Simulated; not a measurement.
Run report: AlAs, single-point calculation

The run: single-point calculation of AlAs (F-43m, 2 atoms in the cell). Method and program: DFT, PBE, plane waves, PAW, no spin polarisation.

The structure derives from an entry of the Crystallography Open Database. Some settings of this run were made unusual or wrong on purpose. Figures and captions count atoms from 1; the log counts them from 0 in places.

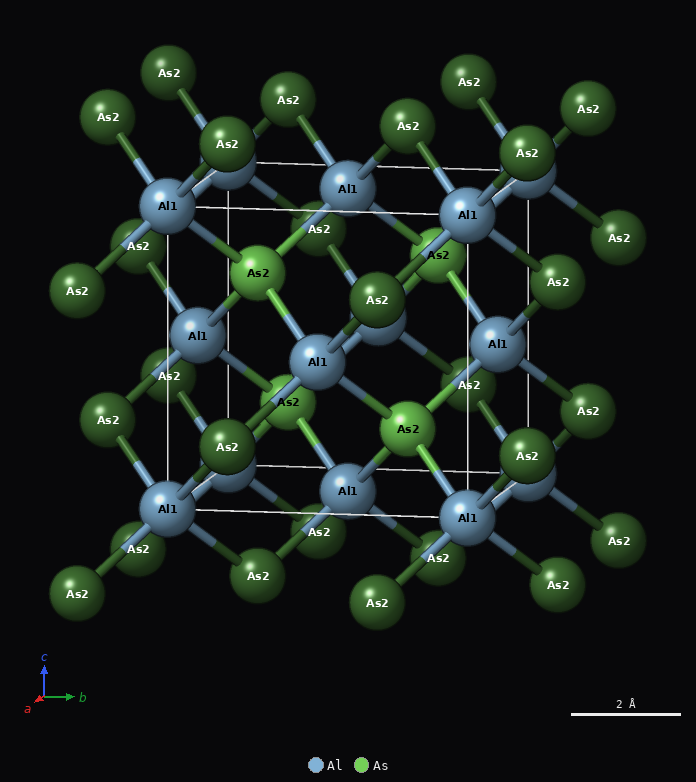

Fig. 1: The input geometry (ball-and-stick view of the cell 4 times as large as that of the calculation, set on its symmetry axes, seen slightly off an axis; neighbours outside the cell are drawn fainter; atoms are numbered from 1 in the order of the input). An atom can appear more than once, as a periodic image. Near neighbours in the periodic cell (some may lie outside the picture): Al has 4 As at 2.45 Å; As has 4 Al at 2.45 Å.

Input file:
```yaml
crystal:
  lattice:
    - [0.0, 2.83040004, 2.83040004]
    - [2.83040004, 0.0, 2.83040004]
    - [2.83040004, 2.83040004, 0.0]
  atoms:
    - { symbol: Al, position: [0.0, 0.0, 0.0] }
    - { symbol: As, position: [0.75, 0.75, 0.75] }
basis:
  ecutwfc: 420
  ecutrho_ratio: 4
kpoints:
  mp_grid: { grid: [8, 8, 8] }
hamiltonian:
  xc: pbe
scf:
  occupations: { method: gaussian, width: 0.05 }
  mixing: { algorithm: anderson, beta: 0.005, ndim: 1 }
  max_iter: 75
output:
  forces: true
  stress: true
```

Run on 4 threads of Arm Neoverse V1, 24 GiB of memory available, shared host.

Run as:
```bash
dft run input.yaml --threads 4 --pin off --max-ram 8192MiB --backend cpu --events-out ev --progress --plain --runs-dir out
```

What the program printed:
```
Engine: dft, aarch64-unknown-linux-gnu
Pseudopotentials: kind: paw
Pseudopotential: Al, paw, valence charge 3, recommended cutoff 420 eV (normal), Al.paw
Pseudopotential: As, paw, valence charge 15, recommended cutoff 420 eV (normal), As.paw
Functional definition: PBE
  parameter kappa = 0.804
  parameter beta = 0.06672455060314922
  exchange = pbe_x(kappa = kappa, mu = beta*pi^2/3)
  correlation = pbe_c(beta = beta)
Crystal: 2 atoms, lattice volume = 45.350 Å³
Basis set: ecut = 420 eV, 893 PW (Γ), exchange–correlation on 54×54×54 points (8 copies of the dense FFT grid, shifted against one another)
Bands: 13, of which v1, the nominal top of the filled ones, is band 9 counted from 1 (8 counted from 0)
Symmetry: 24 space group operations
Space group: F-43m (ITA 216), of the structure as read, at distance tolerance 3.6e-5 Å
k-points: 29 of 512 (time reversal used)
Non-local potential: Al, projectors of the file, l = 0: 2, l = 1: 2, l = 2: 1
Non-local potential: As, projectors of the file, l = 0: 2, l = 1: 2, l = 2: 3, l = 3: 1
PAW form: soft (Blöchl's): semilocal exchange-correlation on the pseudo side does not see the compensation charge
PAW one-centre angular grid: Al, 110 points (default); XC on 64 Gauss nodes
PAW one-centre angular grid: As, 590 points (default); XC on 64 Gauss nodes
Initial density: superposition of atomic densities (neutral atoms: chi_scale 0, normalization atom), corrected by the library's trained network
Initial wavefunctions: pseudopotential atomic-orbital guess
Functional: x = pbe(κ = 0.804, μ = 0.2195149727645171), c = pbe(β = 0.06672455060314922)
SCF iter   1: F=—  HF=-5394.602367 eV  |F-HF|=—  |Δ(HF+E_count)|=         —  Δρ=1.65e-3  dr2=2.27e-3  ethr=1.77e-3  ⟨swp⟩=5.4  Hψ=2263  notcnv=0
preconditioner: auto → Resta (q_TF=auto, 2.339 Å⁻¹)  ε∞=3.5  [insulator: Δε(μ)=1.420 eV  Ē_g=9.908 eV  σ=0.050 eV  W_gap=1.00  n_scr=14 (ndim 1)  ℏωp=15.6 eV  f_vac=0.006  D(μ)=0.00/eV (n_scr^D=0)  ε∞_Penn≈3.5]
SCF iter   2: F=—  HF=-5394.602115 eV  |F-HF|=—  |Δ(HF+E_count)|=   2.52e-4  Δρ=1.62e-3  dr2=2.30e-3  ethr=1.26e-5  ⟨swp⟩=1.2  Hψ=621  notcnv=0
SCF iter   3: F=—  HF=-5394.602109 eV  |F-HF|=—  |Δ(HF+E_count)|=   6.10e-6  Δρ=1.61e-3  dr2=2.28e-3  ethr=1.26e-5  ⟨swp⟩=1.0  Hψ=377  notcnv=0
SCF iter   4: F=—  HF=-5394.602102 eV  |F-HF|=—  |Δ(HF+E_count)|=   6.62e-6  Δρ=1.60e-3  dr2=2.26e-3  ethr=1.26e-5  ⟨swp⟩=1.0  Hψ=377  notcnv=0
SCF iter   5: F=—  HF=-5394.602096 eV  |F-HF|=—  |Δ(HF+E_count)|=   6.29e-6  Δρ=1.60e-3  dr2=2.24e-3  ethr=1.26e-5  ⟨swp⟩=1.0  Hψ=377  notcnv=0
SCF iter   6: F=—  HF=-5394.602089 eV  |F-HF|=—  |Δ(HF+E_count)|=   6.35e-6  Δρ=1.59e-3  dr2=2.21e-3  ethr=1.24e-5  ⟨swp⟩=1.0  Hψ=377  notcnv=0
SCF iter   7: F=—  HF=-5394.602083 eV  |F-HF|=—  |Δ(HF+E_count)|=   6.45e-6  Δρ=1.58e-3  dr2=2.19e-3  ethr=1.23e-5  ⟨swp⟩=1.0  Hψ=377  notcnv=0
SCF iter   8: F=—  HF=-5394.602077 eV  |F-HF|=—  |Δ(HF+E_count)|=   6.32e-6  Δρ=1.57e-3  dr2=2.16e-3  ethr=1.22e-5  ⟨swp⟩=1.0  Hψ=377  notcnv=0
SCF iter   9: F=—  HF=-5394.602071 eV  |F-HF|=—  |Δ(HF+E_count)|=   5.87e-6  Δρ=1.56e-3  dr2=2.14e-3  ethr=1.20e-5  ⟨swp⟩=1.0  Hψ=377  notcnv=0
SCF iter  10: F=—  HF=-5394.602065 eV  |F-HF|=—  |Δ(HF+E_count)|=   5.86e-6  Δρ=1.55e-3  dr2=2.12e-3  ethr=1.19e-5  ⟨swp⟩=1.0  Hψ=377  notcnv=0
SCF iter  11: F=—  HF=-5394.602059 eV  |F-HF|=—  |Δ(HF+E_count)|=   5.71e-6  Δρ=1.55e-3  dr2=2.10e-3  ethr=1.18e-5  ⟨swp⟩=1.0  Hψ=377  notcnv=0
SCF iter  12: F=—  HF=-5394.602054 eV  |F-HF|=—  |Δ(HF+E_count)|=   5.47e-6  Δρ=1.54e-3  dr2=2.07e-3  ethr=1.16e-5  ⟨swp⟩=1.0  Hψ=377  notcnv=0
SCF iter  13: F=—  HF=-5394.602048 eV  |F-HF|=—  |Δ(HF+E_count)|=   5.93e-6  Δρ=1.53e-3  dr2=2.05e-3  ethr=1.15e-5  ⟨swp⟩=1.0  Hψ=377  notcnv=0
SCF iter  14: F=—  HF=-5394.602042 eV  |F-HF|=—  |Δ(HF+E_count)|=   5.44e-6  Δρ=1.52e-3  dr2=2.03e-3  ethr=1.14e-5  ⟨swp⟩=1.0  Hψ=377  notcnv=0
SCF iter  15: F=—  HF=-5394.602036 eV  |F-HF|=—  |Δ(HF+E_count)|=   5.80e-6  Δρ=1.51e-3  dr2=2.01e-3  ethr=1.13e-5  ⟨swp⟩=1.0  Hψ=377  notcnv=0
SCF iter  16: F=—  HF=-5394.602031 eV  |F-HF|=—  |Δ(HF+E_count)|=   5.92e-6  Δρ=1.51e-3  dr2=1.99e-3  ethr=1.12e-5  ⟨swp⟩=1.0  Hψ=377  notcnv=0
SCF iter  17: F=—  HF=-5394.602025 eV  |F-HF|=—  |Δ(HF+E_count)|=   5.85e-6  Δρ=1.50e-3  dr2=1.97e-3  ethr=1.10e-5  ⟨swp⟩=1.0  Hψ=377  notcnv=0
SCF iter  18: F=—  HF=-5394.602019 eV  |F-HF|=—  |Δ(HF+E_count)|=   5.45e-6  Δρ=1.49e-3  dr2=1.94e-3  ethr=1.09e-5  ⟨swp⟩=1.0  Hψ=377  notcnv=0
SCF iter  19: F=—  HF=-5394.602014 eV  |F-HF|=—  |Δ(HF+E_count)|=   4.83e-6  Δρ=1.48e-3  dr2=1.92e-3  ethr=1.08e-5  ⟨swp⟩=1.0  Hψ=377  notcnv=0
SCF iter  20: F=—  HF=-5394.602009 eV  |F-HF|=—  |Δ(HF+E_count)|=   5.49e-6  Δρ=1.47e-3  dr2=1.90e-3  ethr=1.07e-5  ⟨swp⟩=1.0  Hψ=377  notcnv=0
SCF iter  21: F=—  HF=-5394.602004 eV  |F-HF|=—  |Δ(HF+E_count)|=   5.28e-6  Δρ=1.47e-3  dr2=1.88e-3  ethr=1.06e-5  ⟨swp⟩=1.0  Hψ=377  notcnv=0
SCF iter  22: F=—  HF=-5394.601999 eV  |F-HF|=—  |Δ(HF+E_count)|=   4.93e-6  Δρ=1.46e-3  dr2=1.86e-3  ethr=1.05e-5  ⟨swp⟩=1.0  Hψ=377  notcnv=0
SCF iter  23: F=—  HF=-5394.601994 eV  |F-HF|=—  |Δ(HF+E_count)|=   5.05e-6  Δρ=1.45e-3  dr2=1.84e-3  ethr=1.04e-5  ⟨swp⟩=1.0  Hψ=377  notcnv=0
SCF iter  24: F=—  HF=-5394.601989 eV  |F-HF|=—  |Δ(HF+E_count)|=   4.86e-6  Δρ=1.44e-3  dr2=1.82e-3  ethr=1.02e-5  ⟨swp⟩=1.0  Hψ=377  notcnv=0
SCF iter  25: F=—  HF=-5394.601984 eV  |F-HF|=—  |Δ(HF+E_count)|=   4.62e-6  Δρ=1.44e-3  dr2=1.81e-3  ethr=1.01e-5  ⟨swp⟩=1.0  Hψ=377  notcnv=0
SCF iter  26: F=—  HF=-5394.601980 eV  |F-HF|=—  |Δ(HF+E_count)|=   4.17e-6  Δρ=1.43e-3  dr2=1.79e-3  ethr=1.00e-5  ⟨swp⟩=1.0  Hψ=377  notcnv=0
SCF iter  27: F=—  HF=-5394.601975 eV  |F-HF|=—  |Δ(HF+E_count)|=   4.69e-6  Δρ=1.42e-3  dr2=1.77e-3  ethr=9.92e-6  ⟨swp⟩=1.0  Hψ=377  notcnv=0
SCF iter  28: F=—  HF=-5394.601971 eV  |F-HF|=—  |Δ(HF+E_count)|=   4.59e-6  Δρ=1.41e-3  dr2=1.75e-3  ethr=9.82e-6  ⟨swp⟩=1.0  Hψ=377  notcnv=0
SCF iter  29: F=—  HF=-5394.601966 eV  |F-HF|=—  |Δ(HF+E_count)|=   4.41e-6  Δρ=1.41e-3  dr2=1.73e-3  ethr=9.72e-6  ⟨swp⟩=1.0  Hψ=377  notcnv=0
SCF iter  30: F=—  HF=-5394.601962 eV  |F-HF|=—  |Δ(HF+E_count)|=   4.34e-6  Δρ=1.40e-3  dr2=1.71e-3  ethr=9.61e-6  ⟨swp⟩=1.0  Hψ=377  notcnv=0
SCF iter  31: F=—  HF=-5394.601958 eV  |F-HF|=—  |Δ(HF+E_count)|=   4.33e-6  Δρ=1.39e-3  dr2=1.69e-3  ethr=9.51e-6  ⟨swp⟩=1.0  Hψ=377  notcnv=0
SCF iter  32: F=—  HF=-5394.601912 eV  |F-HF|=—  |Δ(HF+E_count)|=   4.59e-5  Δρ=1.38e-3  dr2=1.68e-3  ethr=5.56e-6  ⟨swp⟩=1.0  Hψ=870  notcnv=0
Mixer restart at iter 32: flushing history
iteration 32: the SCF's residuals had fallen too slowly under its mixing. It goes on by minimising its free energy, and can end on another state than longer mixing would; under `scf.algorithm: density_mixing` no SCF does so, but by `scf.convergence.dm_fallback`
SCF iter  33: F=—  HF=-5394.601653 eV  |F-HF|=—  |Δ(HF+E_count)|=   2.59e-4  Δρ=4.72e-4  dr2=1.60e-4  ethr=5.56e-6  ⟨swp⟩=2.9  Hψ=3421  notcnv=0
SCF iter  34: F=—  HF=-5394.601586 eV  |F-HF|=—  |Δ(HF+E_count)|=   6.65e-5  Δρ=1.67e-5  dr2=9.60e-8  ethr=8.92e-7  ⟨swp⟩=2.3  Hψ=1857  notcnv=0
SCF iter  35: F=—  HF=-5394.601586 eV  |F-HF|=—  |Δ(HF+E_count)|=   7.35e-7  Δρ=7.51e-6  dr2=4.43e-8  ethr=5.34e-10  ⟨swp⟩=2.9  Hψ=1301  notcnv=0
SCF iter  36: F=-5394.601586 eV  HF=-5394.601586 eV  |F-HF|=5.06e-10  |Δ(HF+E_count)|=   1.57e-8  Δρ=1.09e-6  dr2=6.56e-10  ethr=2.46e-10  ⟨swp⟩=2.6  Hψ=1129  notcnv=0
SCF iter  37: F=-5394.601586 eV  HF=-5394.601586 eV  |F-HF|=5.07e-10  |Δ(HF+E_count)|=    0.00e0  Δρ=1.09e-6  dr2=6.58e-10  ethr=3.65e-12  ⟨swp⟩=1.2  Hψ=1228  notcnv=0
SCF 1 converged in 37 iterations: F = -5394.601586 eV  dr2 = 6.58e-10
  greatest PAW one-centre occupation: 0.999 electrons in one spin orbital (limit 2), on the As atom at site 1 (counted from 0), in its partial waves of l = 2
```

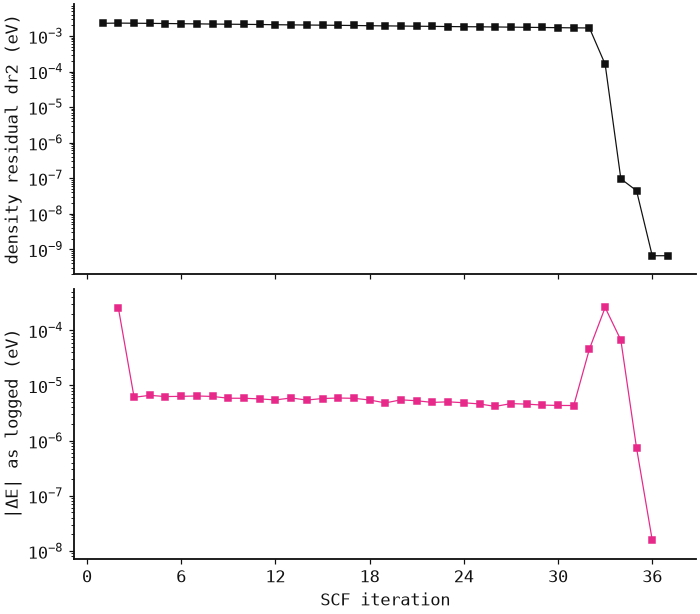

Fig. 2: Convergence of the self-consistent field: density residual dr2 and size of the energy change against the SCF iteration. The residual lingers near 2 × 10⁻³ from about step 1 to 32 before it falls again.

```
SCF converged after 37 iterations
Free energy (F): -5394.601586 eV
Harris-Foulkes:  -5394.601586 eV  (|F-HF|=5.07e-10)
Internal energy: -5394.601586 eV  (E = F + TS)
E sigma→0 (E₀):  -5394.601586 eV
Fermi energy:    7.089451 eV
--- Per-component energies (eV) ---
  E_band       = -266.312471
  E_kinetic    = 126.814013
  E_local      = -2113.597502  (includes V_loc(G=0)·N_el)
  E_nonlocal   = -659.939509
  E_hartree    = 1130.643203
  E_xc         = -119.114289
  E_vxc        = -108.460353  (∫ρ·V_xc dr)
  E_paw        = -2303.071469  (= ΣΔE_a)
  E_vpaw       = 227.585689  (= ΣTr[D̂ρ^β])
  E_aug_tail   = 0.000006  (compensation charges beyond the density's cutoff)
  E_ewald      = -1456.336038
  E_smearing   = -0.000000  (= −TS)
  E_closure    = -0.000000  (closes the sum)
  Σ components = -5394.601586   (vs F -5394.601586, Δ=0.00e0)
--- Forces (eV/Å), atoms counted from 1 ---
  atom   1  Al    -0.00000000     0.00000000     0.00000000
  atom   2  As     0.00000000    -0.00000000     0.00000000
  max |Σ_I F_I| component: 2.10e-16 eV/Å
--- Stress (GPa, compression-positive) ---
        2.586574       0.000000      -0.000000
        0.000000       2.586574       0.000000
        0.000000       0.000000       2.586574
  P = ⅓ Tr σ = 2.5866 GPa (25.866 kbar)
--- Band table (eV; the first three rows and the last of 29) ---
  k-point 0: bands = ["-28.0009", "-28.0009", "-28.0009", "-27.9903", "-27.9903", "-5.4965", "6.3671", "6.3671", "6.3671", "8.4211", "10.6706", "10.6706", "10.6706"]
  k-point 1: bands = ["-28.0009", "-28.0008", "-28.0008", "-27.9903", "-27.9903", "-5.3438", "4.9437", "6.2069", "6.2069", "9.1675", "10.9518", "10.9518", "11.0734"]
  k-point 2: bands = ["-28.0007", "-28.0004", "-28.0004", "-27.9902", "-27.9902", "-4.9204", "2.9885", "5.8906", "5.8906", "8.9908", "11.2919", "11.2919", "12.8236"]
  k-point 28: bands = ["-28.0006", "-28.0001", "-27.9990", "-27.9905", "-27.9898", "-3.5011", "1.2909", "3.1983", "3.5536", "10.6960", "12.0178", "12.0829", "12.4338"]
```

Outcome:

```json
{"quantity": "outcome", "value": "converged"}
{"quantity": "space group (tolerance 0.01 Å)", "value": "F-43m (216)"}
{"quantity": "electrons treated", "value": "18"}
{"quantity": "free energy", "value": "−5394.6016 eV"}
{"quantity": "Fermi energy", "value": "7.089 eV"}
{"quantity": "gap on the k-point mesh", "value": "1.44 eV"}
{"quantity": "pressure", "value": "2.59 GPa"}
{"quantity": "largest force (length of the vector)", "value": "under 0.001 eV/Å"}
{"quantity": "wall time", "value": "2.4 s (CPU time 8.5 s)"}
{"quantity": "peak memory", "value": "0.33 GiB"}
```

Notes:

A setting was made wrong on purpose: mixing far too weak (`scf.mixing`). It hardly changed the energy here: the run converged to that of the sound run within 1 meV per atom.
